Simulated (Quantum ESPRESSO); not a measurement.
# SiRu (Pm-3m) in Quantum ESPRESSO: further runs

Runs on SiRu. Level: PBEsol. Tasks: relaxation of cell and atoms.

All numbers are computed with Quantum ESPRESSO 7.5; they aren't measurements. Logs are shortened: lines on timing, memory, paths and dates and some standing lists are left out, and cuts for length are marked.

## Step 1: The crystal as given

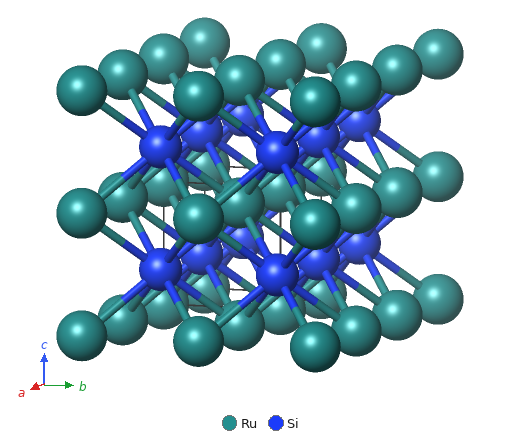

The structure, seen slightly off an axis (ruthenium teal, silicon blue).

The cell comes from a database or a generator and needn't be the stable form of this composition.

## Step 2: Relaxation of cell and atoms, PBEsol, target pressure 5 GPa, at which the enthalpy is minimised

The input, pw.in:

```
&CONTROL
  calculation = 'vc-relax'
  prefix = 'pwscf'
  outdir = './tmp'
  pseudo_dir = './pseudo'
  tprnfor = .true.
  tstress = .true.
  disk_io = 'low'
  nstep = 40
  forc_conv_thr = 0.0004
  etot_conv_thr = 1d-05
/
&SYSTEM
  ibrav = 0
  nat = 2
  ntyp = 2
  ecutwfc = 69
  ecutrho = 506
  nbnd = 16
  input_dft = 'pbesol'
  occupations = 'smearing'
  smearing = 'fd'
  degauss = 0.00367493
/
&ELECTRONS
  conv_thr = 4d-10
  electron_maxstep = 120
  mixing_beta = 0.5
/
&IONS
  ion_dynamics = 'bfgs'
/
&CELL
  cell_dynamics = 'bfgs'
  press = 50
  press_conv_thr = 0.3
/
ATOMIC_SPECIES
Ru   101.0700 Ru_ONCV_PBE-1.0.oncvpsp.upf
Si    28.0850 Si.pbe-n-rrkjus_psl.1.0.0.UPF
CELL_PARAMETERS bohr
   5.5106758377    0.0000000000    0.0000000000
   0.0000000000    5.5106758377    0.0000000000
   0.0000000000    0.0000000000    5.5106758377
ATOMIC_POSITIONS bohr
Ru     0.0000000000    0.0000000000    0.0000000000
Si     2.7553379189    2.7553379189    2.7553379189
K_POINTS automatic
9 9 9 0 0 0
```

Potentials or basis: SSSP 1.3 efficiency PBE.

The run is started by

```
OMP_NUM_THREADS=1 pw.x -in pw.in > pw.out
```

pw.out:

```text
This program is part of the open-source Quantum ESPRESSO suite
     for quantum simulation of materials; please cite
         "P. Giannozzi et al., J. Phys.:Condens. Matter 21 395502 (2009);
         "P. Giannozzi et al., J. Phys.:Condens. Matter 29 465901 (2017);
         "P. Giannozzi et al., J. Chem. Phys. 152 154105 (2020);
     in publications or presentations arising from this work. More details at

     IMPORTANT: XC functional enforced from input :
     Exchange-correlation= PBESOL
                           (   1   4  10   8   0   0   0)
     Any further DFT definition will be discarded
     Please, verify this is what you really want

     Message from routine setup:
     using ibrav=0 with symmetry is DISCOURAGED, use correct ibrav instead

     G-vector sticks info
     --------------------
     sticks:   dense  smooth     PW     G-vecs:    dense   smooth      PW
     Sum        1225     673    197                32231    13037    2109

     Using Slab Decomposition

     bravais-lattice index     =            0
     lattice parameter (alat)  =       5.5107  a.u.
     unit-cell volume          =     167.3457 (a.u.)^3
     number of atoms/cell      =            2
     number of atomic types    =            2
     number of electrons       =        20.00
     number of Kohn-Sham states=           16
     kinetic-energy cutoff     =      69.0000  Ry
     charge density cutoff     =     506.0000  Ry
     scf convergence threshold =      4.0E-10
     mixing beta               =       0.5000
     number of iterations used =            8  plain     mixing
     energy convergence thresh.=      1.0E-05
     force convergence thresh. =      4.0E-04
     press convergence thresh. =      3.0E-01
     Exchange-correlation= PBESOL
                           (   1   4  10   8   0   0   0)
     nstep                     =           40

     celldm(1)=   5.510676  celldm(2)=   0.000000  celldm(3)=   0.000000
     celldm(4)=   0.000000  celldm(5)=   0.000000  celldm(6)=   0.000000

     crystal axes: (cart. coord. in units of alat)
               a(1) = (   1.000000   0.000000   0.000000 )
               a(2) = (   0.000000   1.000000   0.000000 )
               a(3) = (   0.000000   0.000000   1.000000 )

     reciprocal axes: (cart. coord. in units 2 pi/alat)
               b(1) = (  1.000000  0.000000  0.000000 )
               b(2) = (  0.000000  1.000000  0.000000 )
               b(3) = (  0.000000  0.000000  1.000000 )

     PseudoPot. # 1 for Ru read from file:
     Ru_ONCV_PBE-1.0.oncvpsp.upf
     Pseudo is Norm-conserving, Zval = 16.0
     Generated using ONCVPSP code by D. R. Hamann
     Using radial grid of 1458 points,  6 beta functions with:
                l(1) =   0
                l(2) =   0
                l(3) =   1
                l(4) =   1
                l(5) =   2
                l(6) =   2

     PseudoPot. # 2 for Si read from file:
     Si.pbe-n-rrkjus_psl.1.0.0.UPF
     Pseudo is Ultrasoft + core correction, Zval =  4.0
     Generated using "atomic" code by A. Dal Corso  v.5.1
     Using radial grid of 1141 points,  6 beta functions with:
                l(1) =   0
                l(2) =   0
                l(3) =   1
                l(4) =   1
                l(5) =   2
                l(6) =   2
     Q(r) pseudized with 0 coefficients

     atomic species   valence    mass     pseudopotential
     Ru               16.00   101.07000     Ru( 1.00)
     Si                4.00    28.08500     Si( 1.00)

     48 Sym. Ops., with inversion, found

   Cartesian axes

     site n.     atom                  positions (alat units)
         1        Ru     tau(   1) = (   0.0000000   0.0000000   0.0000000  )
         2        Si     tau(   2) = (   0.5000000   0.5000000   0.5000000  )

     number of k points=    35  Fermi-Dirac smearing, width (Ry)=  0.0037
                       cart. coord. in units 2pi/alat
        k(    1) = (   0.0000000   0.0000000   0.0000000), wk =   0.0027435
        k(    2) = (   0.0000000   0.0000000   0.1111111), wk =   0.0164609
        k(    3) = (   0.0000000   0.0000000   0.2222222), wk =   0.0164609
        k(    4) = (   0.0000000   0.0000000   0.3333333), wk =   0.0164609
        k(    5) = (   0.0000000   0.0000000   0.4444444), wk =   0.0164609
        k(    6) = (   0.0000000   0.1111111   0.1111111), wk =   0.0329218
[... 27 lines left out ...]
        k(   34) = (   0.3333333   0.4444444   0.4444444), wk =   0.0658436
        k(   35) = (   0.4444444   0.4444444   0.4444444), wk =   0.0219479

     Dense  grid:    32231 G-vectors     FFT dimensions: (  40,  40,  40)

     Smooth grid:    13037 G-vectors     FFT dimensions: (  30,  30,  30)

     Initial potential from superposition of free atoms

     starting charge      19.9989, renormalised to      20.0000
     Starting wfcs are   14 randomized atomic wfcs +    2 random wfcs

     Self-consistent Calculation

     iteration #  1     ecut=    69.00 Ry     beta= 0.50
     Davidson diagonalization with overlap
     ethr =  1.00E-02,  avg # of iterations =  4.0
[... 271 lines left out ...]
          total   stress  (Ry/bohr**3)                   (kbar)     P=      -15.30
  -0.00010404   0.00000000   0.00000000          -15.30        0.00        0.00
   0.00000000  -0.00010404   0.00000000            0.00      -15.30        0.00
   0.00000000   0.00000000  -0.00010404            0.00        0.00      -15.30

     BFGS Geometry Optimization
     Energy error            =      2.5E-03 Ry
     Gradient error          =      0.0E+00 Ry/Bohr
     Cell gradient error     =      6.5E+01 kbar

     number of scf cycles    =   1
     number of bfgs steps    =   0
[... 272 lines left out ...]
     number of scf cycles    =   2
     number of bfgs steps    =   1

     enthalpy           old  =    -199.7756074814 Ry
     enthalpy           new  =    -199.7762628345 Ry

     CASE: enthalpy          _new < enthalpy          _old

     new trust radius        =       0.0094682358 bohr
     new conv_thr            =            4.0E-12 Ry

     new unit-cell volume =    163.64903 a.u.^3 (    24.25028 Ang^3 )
     density =      8.84389 g/cm^3
[... 277 lines left out ...]
     number of scf cycles    =   3
     number of bfgs steps    =   2

     enthalpy           old  =    -199.7762628345 Ry
     enthalpy           new  =    -199.7764577694 Ry

     CASE: enthalpy          _new < enthalpy          _old

     new trust radius        =       0.0003159687 bohr
     new conv_thr            =            4.0E-12 Ry

     new unit-cell volume =    163.58841 a.u.^3 (    24.24130 Ang^3 )
     density =      8.84717 g/cm^3
[... 259 lines left out ...]
     Energy error            =      2.4E-07 Ry
     Gradient error          =      0.0E+00 Ry/Bohr
     Cell gradient error     =      2.8E-02 kbar

     bfgs converged in   4 scf cycles and   3 bfgs steps
     (criteria: energy <  1.0E-05 Ry, force <  4.0E-04 Ry/Bohr, cell <  3.0E-01 kbar)

     End of BFGS Geometry Optimization

     Final enthalpy           =    -199.7764580110 Ry

Begin final coordinates
     new unit-cell volume =    163.58841 a.u.^3 (    24.24130 Ang^3 )
     density =      8.84717 g/cm^3

CELL_PARAMETERS (bohr)
   5.469120715   0.000000000   0.000000000
   0.000000000   5.469120715   0.000000000
   0.000000000   0.000000000   5.469120715

ATOMIC_POSITIONS (bohr)
Ru               0.0000000000        0.0000000000        0.0000000000
Si               2.7345603577        2.7345603577        2.7345603577
End final coordinates

     Final scf calculation at the relaxed structure.
     The G-vectors are recalculated for the final unit cell
     Results may differ from those at the preceding step.

     G-vector sticks info
     --------------------
     sticks:   dense  smooth     PW     G-vecs:    dense   smooth      PW
     Sum        1201     665    197                31439    12797    2109

     Using Slab Decomposition

     bravais-lattice index     =            0
     lattice parameter (alat)  =       5.5107  a.u.
     unit-cell volume          =     163.5884 (a.u.)^3
     number of atoms/cell      =            2
     number of atomic types    =            2
     number of electrons       =        20.00
     number of Kohn-Sham states=           16
     kinetic-energy cutoff     =      69.0000  Ry
     charge density cutoff     =     506.0000  Ry
     scf convergence threshold =      4.0E-12
     mixing beta               =       0.5000
     number of iterations used =            8  plain     mixing
     press convergence thresh. =      3.0E-01
     Exchange-correlation= PBESOL
                           (   1   4  10   8   0   0   0)

     celldm(1)=   5.510676  celldm(2)=   0.000000  celldm(3)=   0.000000
     celldm(4)=   0.000000  celldm(5)=   0.000000  celldm(6)=   0.000000

     crystal axes: (cart. coord. in units of alat)
               a(1) = (   0.992459   0.000000   0.000000 )
               a(2) = (   0.000000   0.992459   0.000000 )
               a(3) = (   0.000000   0.000000   0.992459 )

     reciprocal axes: (cart. coord. in units 2 pi/alat)
               b(1) = (  1.007598  0.000000  0.000000 )
               b(2) = (  0.000000  1.007598  0.000000 )
               b(3) = (  0.000000  0.000000  1.007598 )

     PseudoPot. # 1 for Ru read from file:
     Ru_ONCV_PBE-1.0.oncvpsp.upf
     Pseudo is Norm-conserving, Zval = 16.0
     Generated using ONCVPSP code by D. R. Hamann
     Using radial grid of 1458 points,  6 beta functions with:
                l(1) =   0
                l(2) =   0
                l(3) =   1
                l(4) =   1
                l(5) =   2
                l(6) =   2

     PseudoPot. # 2 for Si read from file:
     Si.pbe-n-rrkjus_psl.1.0.0.UPF
     Pseudo is Ultrasoft + core correction, Zval =  4.0
     Generated using "atomic" code by A. Dal Corso  v.5.1
     Using radial grid of 1141 points,  6 beta functions with:
                l(1) =   0
                l(2) =   0
                l(3) =   1
                l(4) =   1
                l(5) =   2
                l(6) =   2
     Q(r) pseudized with 0 coefficients

     atomic species   valence    mass     pseudopotential
     Ru               16.00   101.07000     Ru( 1.00)
     Si                4.00    28.08500     Si( 1.00)

     48 Sym. Ops., with inversion, found

   Cartesian axes

     site n.     atom                  positions (alat units)
         1        Ru     tau(   1) = (   0.0000000   0.0000000   0.0000000  )
         2        Si     tau(   2) = (   0.4962296   0.4962296   0.4962296  )

     number of k points=    35  Fermi-Dirac smearing, width (Ry)=  0.0037
                       cart. coord. in units 2pi/alat
        k(    1) = (   0.0000000   0.0000000   0.0000000), wk =   0.0027435
        k(    2) = (   0.0000000   0.0000000   0.1119553), wk =   0.0164609
        k(    3) = (   0.0000000   0.0000000   0.2239107), wk =   0.0164609
        k(    4) = (   0.0000000   0.0000000   0.3358660), wk =   0.0164609
        k(    5) = (   0.0000000   0.0000000   0.4478214), wk =   0.0164609
        k(    6) = (   0.0000000   0.1119553   0.1119553), wk =   0.0329218
[... 27 lines left out ...]
        k(   34) = (   0.3358660   0.4478214   0.4478214), wk =   0.0658436
        k(   35) = (   0.4478214   0.4478214   0.4478214), wk =   0.0219479

     Dense  grid:    31439 G-vectors     FFT dimensions: (  40,  40,  40)

     Smooth grid:    12797 G-vectors     FFT dimensions: (  30,  30,  30)

     Initial potential from superposition of free atoms

     starting charge      19.9989, renormalised to      20.0000
     Starting wfcs are   14 randomized atomic wfcs +    2 random wfcs

     Self-consistent Calculation

     iteration #  1     ecut=    69.00 Ry     beta= 0.50
     Davidson diagonalization with overlap
     c_bands:  1 eigenvalues not converged
     ethr =  1.00E-06,  avg # of iterations = 10.9

     total energy              =    -199.82421536 Ry
     estimated scf accuracy    <       0.04794159 Ry

     iteration #  2     ecut=    69.00 Ry     beta= 0.50
     Davidson diagonalization with overlap
     ethr =  2.40E-04,  avg # of iterations =  1.9
[... 265 lines left out ...]
          total   stress  (Ry/bohr**3)                   (kbar)     P=       49.90
   0.00033921   0.00000000   0.00000000           49.90        0.00        0.00
   0.00000000   0.00033921   0.00000000            0.00       49.90        0.00
   0.00000000   0.00000000   0.00033921            0.00        0.00       49.90

=------------------------------------------------------------------------------=
   JOB DONE.
=------------------------------------------------------------------------------=
```

It took 55 s on 1 thread of Arm Neoverse V2, shared host; peak memory 0.16 GiB.

What came out:

```
Free energy                                            : -2718.8536 eV
Relaxed volume                                         : 12.12 Å³/atom
Relaxed cell                                           : a = 2.894 Å, b = 2.894 Å, c = 2.894 Å, α = 90.00°, β = 90.00°, γ = 90.00°
Space group after relaxing                             : Pm-3m (No. 221)
Energy change on relaxing (the enthalpy is what falls) : +2.9 meV/atom
Ionic steps                                            : 4
Pressure after relaxing                                : 5.0 GPa
Band gap on the k mesh                                 : none (metal or under the smearing width)
```

The path:
```csv
step,energy change (eV),largest force (eV/Å),pressure (GPa),volume (Å³)
1,0.0000,0.0000,-1.53,24.80
2,0.0166,0.0000,8.31,23.98
3,0.0055,0.0000,4.89,24.25
4,0.0058,0.0000,5.00,24.24
```

Final structure:
```xyz
2
Lattice="2.8941 0.0000 0.0000 0.0000 2.8941 0.0000 0.0000 0.0000 2.8941" Properties=species:S:1:pos:R:3 pbc="T T T"
Ru    0.0000    0.0000    0.0000
Si    1.4471    1.4471    1.4471
```

Levels at points of the mesh, in eV from the Fermi level:
| k point | band 6 | band 7 | band 8 | band 9 | band 10 | band 11 | band 12 | band 13 | band 14 | band 15 |
| --- | --- | --- | --- | --- | --- | --- | --- | --- | --- | --- |
| (0.00, 0.00, 0.00) | -5.43 | -5.43 | -0.99 | -0.99 | -0.99 | 2.68 | 2.68 | 2.68 | 9.47 | 9.47 |

Caveat: the potentials were made for another functional, which shifts forces and pressure.

## Step 3: Relaxation of cell and atoms, PBEsol, target pressure 10 GPa, at which the enthalpy is minimised

Changes to pw.in since step 2:

```diff
@@ -34,3 +34,3 @@
   cell_dynamics = 'bfgs'
-  press = 50
+  press = 100
   press_conv_thr = 0.3
```

Potentials or basis: SSSP 1.3 efficiency PBE.

The run is started by

```
OMP_NUM_THREADS=1 pw.x -in pw.in > pw.out
```

pw.out:

```text
This program is part of the open-source Quantum ESPRESSO suite
     for quantum simulation of materials; please cite
         "P. Giannozzi et al., J. Phys.:Condens. Matter 21 395502 (2009);
         "P. Giannozzi et al., J. Phys.:Condens. Matter 29 465901 (2017);
         "P. Giannozzi et al., J. Chem. Phys. 152 154105 (2020);
     in publications or presentations arising from this work. More details at

     IMPORTANT: XC functional enforced from input :
     Exchange-correlation= PBESOL
                           (   1   4  10   8   0   0   0)
     Any further DFT definition will be discarded
     Please, verify this is what you really want

     Message from routine setup:
     using ibrav=0 with symmetry is DISCOURAGED, use correct ibrav instead

     G-vector sticks info
     --------------------
     sticks:   dense  smooth     PW     G-vecs:    dense   smooth      PW
     Sum        1225     673    197                32231    13037    2109

     Using Slab Decomposition
[... 1360 lines left out ...]
        k(    3) = (   0.0000000   0.0000000   0.2251139), wk =   0.0164609
        k(    4) = (   0.0000000   0.0000000   0.3376709), wk =   0.0164609
        k(    5) = (   0.0000000   0.0000000   0.4502278), wk =   0.0164609
        k(    6) = (   0.0000000   0.1125570   0.1125570), wk =   0.0329218
[... 27 lines left out ...]
        k(   34) = (   0.3376709   0.4502278   0.4502278), wk =   0.0658436
        k(   35) = (   0.4502278   0.4502278   0.4502278), wk =   0.0219479

     Dense  grid:    31103 G-vectors     FFT dimensions: (  40,  40,  40)

     Smooth grid:    12533 G-vectors     FFT dimensions: (  30,  30,  30)

     Initial potential from superposition of free atoms

     starting charge      19.9989, renormalised to      20.0000
     Starting wfcs are   14 randomized atomic wfcs +    2 random wfcs

     Self-consistent Calculation

     iteration #  1     ecut=    69.00 Ry     beta= 0.50
     Davidson diagonalization with overlap
     c_bands:  1 eigenvalues not converged
     ethr =  1.00E-06,  avg # of iterations = 10.5

     total energy              =    -199.82377983 Ry
     estimated scf accuracy    <       0.04604158 Ry

     iteration #  2     ecut=    69.00 Ry     beta= 0.50
     Davidson diagonalization with overlap
     ethr =  2.30E-04,  avg # of iterations =  1.8
[... 258 lines left out ...]
          total   stress  (Ry/bohr**3)                   (kbar)     P=       99.77
   0.00067820   0.00000000   0.00000000           99.77        0.00        0.00
   0.00000000   0.00067820   0.00000000            0.00       99.77        0.00
   0.00000000   0.00000000   0.00067820            0.00        0.00       99.77

=------------------------------------------------------------------------------=
   JOB DONE.
=------------------------------------------------------------------------------=
```

Wall time 56 s (1 thread of Arm Neoverse V2, shared host); peak memory 0.16 GiB.

What came out:

| Property | Result |
| --- | --- |
| Free energy | -2718.8355 eV |
| Relaxed volume | 11.93 Å³/atom |
| Relaxed cell | a = 2.879 Å, b = 2.879 Å, c = 2.879 Å, α = 90.00°, β = 90.00°, γ = 90.00° |
| Space group after relaxing | Pm-3m (No. 221) |
| Energy change on relaxing (the enthalpy is what falls) | +11.9 meV/atom |
| Ionic steps | 4 |
| Pressure after relaxing | 10.0 GPa |
| Band gap on the k mesh | none (metal or under the smearing width) |

The path:
| step | energy change (eV) | largest force (eV/Å) | pressure (GPa) | volume (Å³) |
| --- | --- | --- | --- | --- |
| 1 | 0.0000 | 0.0000 | -1.53 | 24.80 |
| 2 | 0.0643 | 0.0000 | 16.85 | 23.37 |
| 3 | 0.0222 | 0.0000 | 9.63 | 23.88 |
| 4 | 0.0238 | 0.0000 | 9.99 | 23.85 |

Final structure:
```xyz
2
Lattice="2.8787 0.0000 0.0000 0.0000 2.8787 0.0000 0.0000 0.0000 2.8787" Properties=species:S:1:pos:R:3 pbc="T T T"
Ru    0.0000    0.0000    0.0000
Si    1.4393    1.4393    1.4393
```

Caveat: the potentials were made for another functional, which shifts forces and pressure. Zero-point motion and thermal expansion aren't in these numbers.
